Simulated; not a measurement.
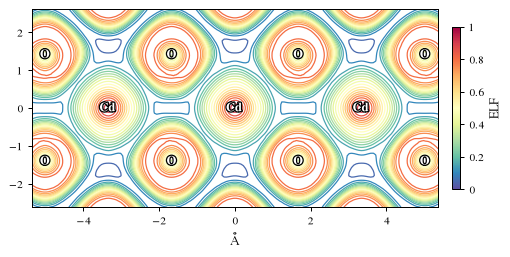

CdO$_{2}$. ELF on the (011) plane of the conventional cell.

Space group P-3m1; a structure from a database of computed crystals, not necessarily the ambient phase.

Level of theory: Kohn-Sham DFT of a periodic cell, RPBE with D3(BJ), built-in PAW.

Core electrons are frozen (PAW), and the valence fields are smoothed inside the atomic spheres.

The calculation's input:

```
crystal:
  lattice:
    - [3.4762295762, 0.0, 0.0]
    - [-1.7381147881, 3.0105031223, 0.0]
    - [0.0, 0.0, 4.148076]
  atoms:
    - { symbol: Cd, position: [0.0, 0.0, 0.0] }
    - { symbol: O, position: [0.3333333333, 0.6666666667, 0.244219] }
    - { symbol: O, position: [0.6666666667, 0.3333333333, 0.755781] }
hamiltonian:
  xc: rpbe
  pseudopotentials: { kind: paw }
  dispersion: d3bj
kpoints:
  mp_grid: { grid: [9, 9, 7] }
scf:
  occupations: { method: fermi_dirac, width: 0.05 }
output:
  forces: true
  stress: true
  eigenvalues: true
  write_density: true
  write_potential: true
  elf: true
  volumetric_format: npy
relax:
  f_tol: 0.01
  max_steps: 40
  cell: { stress_tol: 0.05 }
```

Command:

```sh
dft run input.yaml --threads 2 --pin off --max-ram 5632MiB --backend cpu --events-out ev --progress --plain --runs-dir out
```

Below, planes, directions and counts refer to the conventional cell (a = 3.34 Å, b = 3.34 Å, c = 3.49 Å, α = 90.00°, β = 90.00°, γ = 120.00°).

The fields are those of the run's last geometry, not of the input's.

> Interpret the plot.

- Atoms in the plane: Cd and O.
- Cd–O (2.19 Å): the ELF peaks at about 0.80 in the valence shell of O, 0.6 Å from its nucleus, and drops to about 0.15 between the two atoms: no shared electron pair shows on this line.
- The features right at Cd lie inside the PAW spheres, where the map follows smoothed inner orbitals and isn't to be read closely.

> Does the calculation make it a metal, or give it a gap?

It has no gap at the Fermi level at this level of theory.

Run time: the RPBE+D3(BJ) cell relaxation behind this (3 atoms in its input) took 21 s (wall time) on 2 threads of Arm Neoverse V1, with a peak memory of 0.37 GiB. The host was shared, so the time is rough. The program was a development build.
